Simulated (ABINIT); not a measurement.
PtTe: geometry relaxation (part 1 of 4)

- system: PtTe (P6₃/mmc, 4 atoms in the cell)
- method: Kohn-Sham DFT of a periodic cell, PBEsol, PseudoDojo NC SR PBEsol v0.4.1 standard, no spin polarisation (ABINIT 10.8.3)

The structure derives from a Materials Project entry.

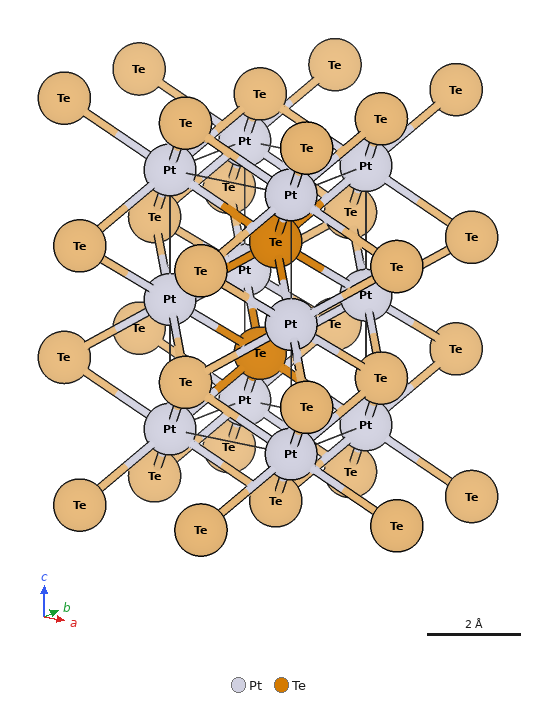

**Figure 1.** The starting structure (ball-and-stick view of the cell of the calculation, seen slightly off an axis; neighbours outside the cell are drawn fainter). An atom can appear more than once, as a periodic image.

The input
```
pp_dirpath "./"
pseudos "Pt.upf, Te.upf"

acell 8.0556753968 8.0556753967 10.6991965703
rprim
     1.0000000000     0.0000000000     0.0000000000
    -0.5000000000     0.8660254038     0.0000000000
     0.0000000000     0.0000000000     1.0000000000
ntypat 2
znucl 78 52
natom 4
typat 1 1 2 2
xred
     0.0000000000     0.0000000000     0.0000000000
     0.0000000000     0.0000000000     0.5000000000
     0.3333333333     0.6666666667     0.2500000000
     0.6666666667     0.3333333333     0.7500000000
chkprim 0
chksymtnons 0
tolsym 1.0e-6

ecut 1142.878222 eV

kptopt 1
ngkpt 4 4 3
nshiftk 1
shiftk 0.0 0.0 0.0

ixc -116133

nband 41
occopt 3
tsmear 0.00183747

nstep 100
tolvrs 1.0e-10

iomode 3
prtwf 0
prtden 0
prteig 0
prtebands 0

ionmov 2
ntime 60
tolmxf 5.0e-5
optcell 2
dilatmx 1.08
ecutsm 0.5
```

Command:
```bash
mpirun --bind-to none -np 4 abinit run.abi > log 2>&1
```

The program's output
```
.Version 10.8.3 of ABINIT
 Symmetries : space group P6_3/m m c (#194); Bravais hP (primitive hexag.)
================================================================================
 Values of the parameters that define the memory need of the present run
     intxc =       0    ionmov =       2      iscf =       7    lmnmax =       8
     lnmax =       8     mgfft =      72  mpssoang =       4    mqgrid =    3372
     natom =       4  nloc_mem =       1    nspden =       1   nspinor =       1
    nsppol =       1      nsym =      24    n1xccc =    2501    ntypat =       2
    occopt =       3   xclevel =       2
       mpw =        9859          nfft =      209952          nkpt =           8
================================================================================
================================================================================

--------------------------------------------------------------------------------
------------- Echo of variables that govern the present computation ------------
--------------------------------------------------------------------------------
 -outvars: echo values of preprocessed input variables --------
            acell      8.0556753968E+00  8.0556753967E+00  1.0699196570E+01 Bohr
              amu      1.95080000E+02  1.27600000E+02
          chkprim           0
      chksymtnons           0
          dilatmx      1.08000000E+00
             ecut      4.20000000E+01 Hartree
           ecutsm      5.00000000E-01 Hartree
           ionmov           2
              ixc     -116133
         kptrlatt        4    0    0      0    4    0      0    0    3
          kptrlen      3.20975897E+01
            natom           4
            nband          41
            ngfft          54      54      72
             nkpt           8
            nstep         100
             nsym          24
            ntime          60
           ntypat           2
           occopt           3
          optcell           2
           prtden           0
        prtebands           0
           prteig           0
            prtwf           0
            rprim      1.0000000000E+00  0.0000000000E+00  0.0000000000E+00
                      -5.0000000000E-01  8.6602540380E-01  0.0000000000E+00
                       0.0000000000E+00  0.0000000000E+00  1.0000000000E+00
          spgroup         194
           tolsym      1.00000000E-06
           tolvrs      1.00000000E-10
           tsmear      1.83747000E-03 Hartree
            typat      1  1  2  2
           xangst      0.0000000000E+00  0.0000000000E+00  0.0000000000E+00
                       0.0000000000E+00  0.0000000000E+00  2.8308854981E+00
                       1.7639237995E-11  2.4611748206E+00  1.4154427490E+00
                       2.1314399178E+00  1.2305874103E+00  4.2463282471E+00
            xcart      0.0000000000E+00  0.0000000000E+00  0.0000000000E+00
                       0.0000000000E+00  0.0000000000E+00  5.3495982851E+00
                       3.3333328880E-11  4.6509463589E+00  2.6747991426E+00
                       4.0278376984E+00  2.3254731794E+00  8.0243974277E+00
             xred      0.0000000000E+00  0.0000000000E+00  0.0000000000E+00
                       0.0000000000E+00  0.0000000000E+00  5.0000000000E-01
                       3.3333333333E-01  6.6666666667E-01  2.5000000000E-01
                       6.6666666667E-01  3.3333333333E-01  7.5000000000E-01
            znucl       78.00000   52.00000

================================================================================

 chkinp: Checking input parameters for consistency.

================================================================================
== DATASET  1 ==================================================================

--- !DatasetInfo
iteration_state: {dtset: 1, }
dimensions: {natom: 4, nkpt: 8, mband: 41, nsppol: 1, nspinor: 1, nspden: 1, mpw: 9859, }
cutoff_energies: {ecut:  42.0, pawecutdg:  -1.0, }
electrons: {nelect:   6.80000000E+01, charge:   0.00000000E+00, occopt:   3.00000000E+00, tsmear:   1.83747000E-03, }
meta: {optdriver: 0, ionmov: 2, optcell: 2, iscf: 7, paral_kgb: 0, }
...

 Real(R)+Recip(G) space primitive vectors, cartesian coordinates (Bohr,Bohr^-1):
 R(1)=  8.0556754  0.0000000  0.0000000  G(1)=  0.1241361  0.0716700  0.0000000
 R(2)= -4.0278377  6.9764195  0.0000000  G(2)=  0.0000000  0.1433400  0.0000000
 R(3)=  0.0000000  0.0000000 10.6991966  G(3)=  0.0000000  0.0000000  0.0934650
 Unit cell volume ucvol=  6.0129240E+02 bohr^3
 Angles (23,13,12)=  9.00000000E+01  9.00000000E+01  1.20000000E+02 degrees

 getcut: wavevector=  0.0000  0.0000  0.0000  ngfft=  54  54  72
         ecut(hartree)=     48.989   => boxcut(ratio)=   2.12803

--- Pseudopotential description ------------------------------------------------
- pspini: atom type   1  psp file is ./Pt.upf
12 -116133 3 -1 1358                          pspcod,pspxc,lmax,lloc,mmax
     nproj     2     2     2     2

- pspini: atom type   2  psp file is ./Te.upf
12 -116133 2 -1 1294                          pspcod,pspxc,lmax,lloc,mmax
     nproj     2     2     2     0

   8.61786128E+03                                ecore*ucvol(ha*bohr**3)
--------------------------------------------------------------------------------

================================================================================

=== [ionmov= 2] Broyden-Fletcher-Goldfarb-Shanno method (forces)
================================================================================

--- Iteration: ( 1/60) Internal Cycle: (1/1)
--------------------------------------------------------------------------------

---SELF-CONSISTENT-FIELD CONVERGENCE--------------------------------------------

--- !BeginCycle
iteration_state: {dtset: 1, itime: 1, icycle: 1, }
solver: {iscf: 7, nstep: 100, nline: 4, wfoptalg: 0, }
tolerances: {tolvrs: 1.00E-10, }
...

     iter   Etot(hartree)      deltaE(h)  residm     vres2
 ETOT  1  -470.09232793192    -4.701E+02 1.361E-01 5.019E+02
 ETOT  2  -470.26876630071    -1.764E-01 8.924E-03 2.252E+03
 ETOT  3  -470.48517395845    -2.164E-01 5.383E-03 1.163E+02
 ETOT  4  -470.49605515290    -1.088E-02 2.922E-03 3.254E+00
 ETOT  5  -470.49633936001    -2.842E-04 8.503E-04 6.023E-02
 ETOT  6  -470.49634420766    -4.848E-06 5.383E-04 1.677E-03
 ETOT  7  -470.49634435931    -1.516E-07 3.013E-04 3.509E-06
 ETOT  8  -470.49634435950    -1.924E-10 1.745E-04 2.985E-07
 ETOT  9  -470.49634435949     1.194E-11 2.561E-04 3.924E-07
 ETOT 10  -470.49634435953    -4.172E-11 2.560E-04 2.618E-10
 ETOT 11  -470.49634435955    -1.330E-11 3.593E-04 3.710E-12

 At SCF step   11       vres2   =  3.71E-12 < tolvrs=  1.00E-10 =>converged.

 Cartesian components of stress tensor (hartree/bohr^3)
  sigma(1 1)=  1.27773620E-04  sigma(3 2)=  0.00000000E+00
  sigma(2 2)=  1.27773620E-04  sigma(3 1)=  0.00000000E+00
  sigma(3 3)=  2.12565616E-04  sigma(2 1)= -1.71748053E-13

--- !ResultsGS
iteration_state: {dtset: 1, itime: 1, icycle: 1, }
comment   : Summary of ground state results
lattice_vectors:
- [  8.0556754,   0.0000000,   0.0000000, ]
- [ -4.0278377,   6.9764195,   0.0000000, ]
- [  0.0000000,   0.0000000,  10.6991966, ]
lattice_lengths: [   8.05568,    8.05568,   10.69920, ]
lattice_angles: [ 90.000,  90.000, 120.000, ] # degrees, (23, 13, 12)
lattice_volume:   6.0129240E+02
convergence: {deltae: -1.330E-11, res2:  3.710E-12, residm:  3.593E-04, diffor: null, }
etotal    :  -4.70496344E+02
entropy   :   0.00000000E+00
fermie    :   3.55177367E-01
cartesian_stress_tensor: # hartree/bohr^3
- [  1.27773620E-04,  -1.71748053E-13,   0.00000000E+00, ]
- [ -1.71748053E-13,   1.27773620E-04,   0.00000000E+00, ]
- [  0.00000000E+00,   0.00000000E+00,   2.12565616E-04, ]
pressure_GPa:  -4.5908E+00
xred      :
- [  0.0000E+00,   0.0000E+00,   0.0000E+00, Pt]
- [  0.0000E+00,   0.0000E+00,   5.0000E-01, Pt]
- [  3.3333E-01,   6.6667E-01,   2.5000E-01, Te]
- [  6.6667E-01,   3.3333E-01,   7.5000E-01, Te]
cartesian_forces: # hartree/bohr
- [ -6.68508869E-29,  -3.85963775E-29,   2.45769515E-32, ]
- [ -6.68508869E-29,  -3.85963775E-29,   2.45769515E-32, ]
- [  2.00552661E-28,   1.15789133E-28,  -7.37308545E-32, ]
- [ -6.68508869E-29,  -3.85963775E-29,   2.45769515E-32, ]
force_length_stats: {min:   7.71927590E-29, max:   2.31578277E-28, mean:   1.15789138E-28, }
...

 Integrated electronic density in atomic spheres:
 ------------------------------------------------
 Atom  Sphere_radius  Integrated_density
    1        2.00000         14.53095314
    2        2.00000         14.53095314
    3        2.00000         11.87246351
    4        2.00000         11.87246351

---OUTPUT-----------------------------------------------------------------------

 Cartesian coordinates (xcart) [bohr]
  0.00000000000000E+00  0.00000000000000E+00  0.00000000000000E+00
  0.00000000000000E+00  0.00000000000000E+00  5.34959828515000E+00
  3.33333288799332E-11  4.65094635887256E+00  2.67479914257500E+00
  4.02783769841666E+00  2.32547317943628E+00  8.02439742772500E+00
 Reduced coordinates (xred)
  0.00000000000000E+00  0.00000000000000E+00  0.00000000000000E+00
  0.00000000000000E+00  0.00000000000000E+00  5.00000000000000E-01
  3.33333333333333E-01  6.66666666666666E-01  2.50000000000000E-01
  6.66666666666666E-01  3.33333333333333E-01  7.50000000000000E-01
 Cartesian forces (fcart) [Ha/bohr]; max,rms= 2.00553E-28 7.71928E-29 (free atoms)
 -6.68508868722293E-29 -3.85963775305533E-29  2.45769514884516E-32
 -6.68508868722293E-29 -3.85963775305533E-29  2.45769514884516E-32
  2.00552660616688E-28  1.15789132591660E-28 -7.37308544653547E-32
 -6.68508868722293E-29 -3.85963775305533E-29  2.45769514884516E-32
 Gradient of E wrt nuclear positions in reduced coordinates (gred)
  5.38529044630877E-28 -2.02983502880868E-44 -2.62953635073671E-31
  5.38529044630877E-28 -2.02983502880868E-44 -2.62953635073671E-31
 -1.61558713389263E-27  1.05424530331069E-43  7.88860905221012E-31
  5.38529044630877E-28 -2.02983502880868E-44 -2.62953635073671E-31
 Scale of Primitive Cell (acell) [bohr]
  8.05567539680000E+00  8.05567539670000E+00  1.06991965703000E+01
 Real space primitive translations (rprimd) [bohr]
  8.05567539680000E+00  0.00000000000000E+00  0.00000000000000E+00
 -4.02783769835000E+00  6.97641953830884E+00  0.00000000000000E+00
  0.00000000000000E+00  0.00000000000000E+00  1.06991965703000E+01
 Unitary Cell Volume (ucvol) [Bohr^3]=  6.01292399622509E+02
 Angles (23,13,12)= [degrees]
  9.00000000000000E+01  9.00000000000000E+01  1.19999999999554E+02
 Lengths [Bohr]
  8.05567539680000E+00  8.05567539680856E+00  1.06991965703000E+01
 Stress tensor in cartesian coordinates (strten) [Ha/bohr^3]
  1.27773620345138E-04 -1.71748052927690E-13  0.00000000000000E+00
 -1.71748052927690E-13  1.27773620078903E-04  0.00000000000000E+00
  0.00000000000000E+00  0.00000000000000E+00  2.12565615740005E-04
 Total energy (etotal) [Ha]= -4.70496344359545E+02

--- Iteration: ( 2/60) Internal Cycle: (1/1)
--------------------------------------------------------------------------------

---SELF-CONSISTENT-FIELD CONVERGENCE--------------------------------------------

--- !BeginCycle
iteration_state: {dtset: 1, itime: 2, icycle: 1, }
solver: {iscf: 7, nstep: 100, nline: 4, wfoptalg: 0, }
tolerances: {tolvrs: 1.00E-10, }
...

     iter   Etot(hartree)      deltaE(h)  residm     vres2
 ETOT  1  -470.45780425437    -4.705E+02 1.280E-02 4.136E+02
 ETOT  2  -470.41303967579     4.476E-02 3.636E-03 7.859E+02
 ETOT  3  -470.49672253630    -8.368E-02 4.930E-04 9.849E+00
 ETOT  4  -470.49746074601    -7.382E-04 3.171E-04 5.806E-01
 ETOT  5  -470.49750290282    -4.216E-05 1.297E-04 3.743E-03
 ETOT  6  -470.49750314369    -2.409E-07 1.736E-04 4.082E-04
 ETOT  7  -470.49750318438    -4.069E-08 7.072E-05 2.503E-06
 ETOT  8  -470.49750318465    -2.741E-10 9.777E-05 5.583E-08
 ETOT  9  -470.49750318467    -1.336E-11 3.792E-05 1.375E-09
 ETOT 10  -470.49750318468    -1.012E-11 5.350E-05 1.418E-11

 At SCF step   10       vres2   =  1.42E-11 < tolvrs=  1.00E-10 =>converged.

 Cartesian components of stress tensor (hartree/bohr^3)
  sigma(1 1)=  7.43199686E-05  sigma(3 2)=  0.00000000E+00
  sigma(2 2)=  7.43199684E-05  sigma(3 1)=  0.00000000E+00
  sigma(3 3)=  1.49692113E-04  sigma(2 1)= -1.76243376E-13

--- !ResultsGS
iteration_state: {dtset: 1, itime: 2, icycle: 1, }
comment   : Summary of ground state results
lattice_vectors:
- [  8.0247963,   0.0000000,   0.0000000, ]
- [ -4.0123982,   6.9496775,   0.0000000, ]
- [  0.0000000,   0.0000000,  10.6309681, ]
lattice_lengths: [   8.02480,    8.02480,   10.63097, ]
lattice_angles: [ 90.000,  90.000, 120.000, ] # degrees, (23, 13, 12)
lattice_volume:   5.9288639E+02
convergence: {deltae: -1.012E-11, res2:  1.418E-11, residm:  5.350E-05, diffor: null, }
etotal    :  -4.70497503E+02
entropy   :   0.00000000E+00
fermie    :   3.63757271E-01
cartesian_stress_tensor: # hartree/bohr^3
- [  7.43199686E-05,  -1.76243376E-13,   0.00000000E+00, ]
- [ -1.76243376E-13,   7.43199684E-05,   0.00000000E+00, ]
- [  0.00000000E+00,   0.00000000E+00,   1.49692113E-04, ]
pressure_GPa:  -2.9257E+00
xred      :
- [ -1.1065E-29,  -5.5324E-30,   2.2971E-33, Pt]
- [ -1.1065E-29,  -5.5324E-30,   5.0000E-01, Pt]
- [  3.3333E-01,   6.6667E-01,   2.5000E-01, Te]
- [  6.6667E-01,   3.3333E-01,   7.5000E-01, Te]
cartesian_forces: # hartree/bohr
- [ -0.00000000E+00,  -0.00000000E+00,  -0.00000000E+00, ]
- [ -0.00000000E+00,  -0.00000000E+00,  -0.00000000E+00, ]
- [  2.68432505E-28,   1.54979579E-28,  -0.00000000E+00, ]
- [ -2.68432505E-28,  -1.54979579E-28,  -0.00000000E+00, ]
force_length_stats: {min:   0.00000000E+00, max:   3.09959158E-28, mean:   1.54979579E-28, }
...

 Integrated electronic density in atomic spheres:
 ------------------------------------------------
 Atom  Sphere_radius  Integrated_density
    1        2.00000         14.54711619
    2        2.00000         14.54711619
    3        2.00000         11.88455965
    4        2.00000         11.88455965

---OUTPUT-----------------------------------------------------------------------

 Cartesian coordinates (xcart) [bohr]
 -6.65946334773278E-29 -3.84484295640288E-29  2.44202250436669E-32
 -6.65946334773278E-29 -3.84484295640288E-29  5.31548406554666E+00
  3.32052871574046E-11  4.63311831126201E+00  2.65774203277333E+00
  4.01239815628607E+00  2.31655915563100E+00  7.97322609832000E+00
 Reduced coordinates (xred)
 -1.10648097693020E-29 -5.53240488457055E-30  2.29708383493719E-33
 -1.10648097693020E-29 -5.53240488457055E-30  5.00000000000000E-01
  3.33333333333333E-01  6.66666666666666E-01  2.50000000000000E-01
  6.66666666666666E-01  3.33333333333333E-01  7.50000000000000E-01
 Cartesian forces (fcart) [Ha/bohr]; max,rms= 2.68433E-28 1.26540E-28 (free atoms)
 -0.00000000000000E+00 -0.00000000000000E+00 -0.00000000000000E+00
 -0.00000000000000E+00 -0.00000000000000E+00 -0.00000000000000E+00
  2.68432505278377E-28  1.54979579178932E-28 -0.00000000000000E+00
 -2.68432505278377E-28 -1.54979579178932E-28 -0.00000000000000E+00
 Gradient of E wrt nuclear positions in reduced coordinates (gred)
  0.00000000000000E+00 -0.00000000000000E+00  0.00000000000000E+00
  0.00000000000000E+00 -0.00000000000000E+00  0.00000000000000E+00
 -2.15411617852351E-27  1.49271090999641E-43 -0.00000000000000E+00
  2.15411617852351E-27 -1.49271090999641E-43  0.00000000000000E+00
 Scale of Primitive Cell (acell) [bohr]
  8.02479631253894E+00  8.02479631254747E+00  1.06309681310933E+01
 Real space primitive translations (rprimd) [bohr]
  8.02479631253894E+00  0.00000000000000E+00  0.00000000000000E+00
 -4.01239815621966E+00  6.94967746689302E+00  0.00000000000000E+00
  0.00000000000000E+00  0.00000000000000E+00  1.06309681310933E+01
 Unitary Cell Volume (ucvol) [Bohr^3]=  5.92886393570941E+02
 Angles (23,13,12)= [degrees]
  9.00000000000000E+01  9.00000000000000E+01  1.19999999999554E+02
 Lengths [Bohr]
  8.02479631253894E+00  8.02479631254747E+00  1.06309681310933E+01
 Stress tensor in cartesian coordinates (strten) [Ha/bohr^3]
  7.43199686486402E-05 -1.76243375891621E-13  0.00000000000000E+00
 -1.76243375891621E-13  7.43199683754248E-05  0.00000000000000E+00
  0.00000000000000E+00  0.00000000000000E+00  1.49692113045937E-04
 Total energy (etotal) [Ha]= -4.70497503184677E+02

 Difference of energy with previous step (new-old):
           Absolute (Ha)=-1.15883E-03
           Relative     =-2.46298E-06

--- Iteration: ( 3/60) Internal Cycle: (1/1)
```

The PBEsol cell relaxation behind this (4 atoms in its input) took 3.9 min of wall time on 4 MPI ranks of Arm Neoverse V2. The host was shared with other jobs.
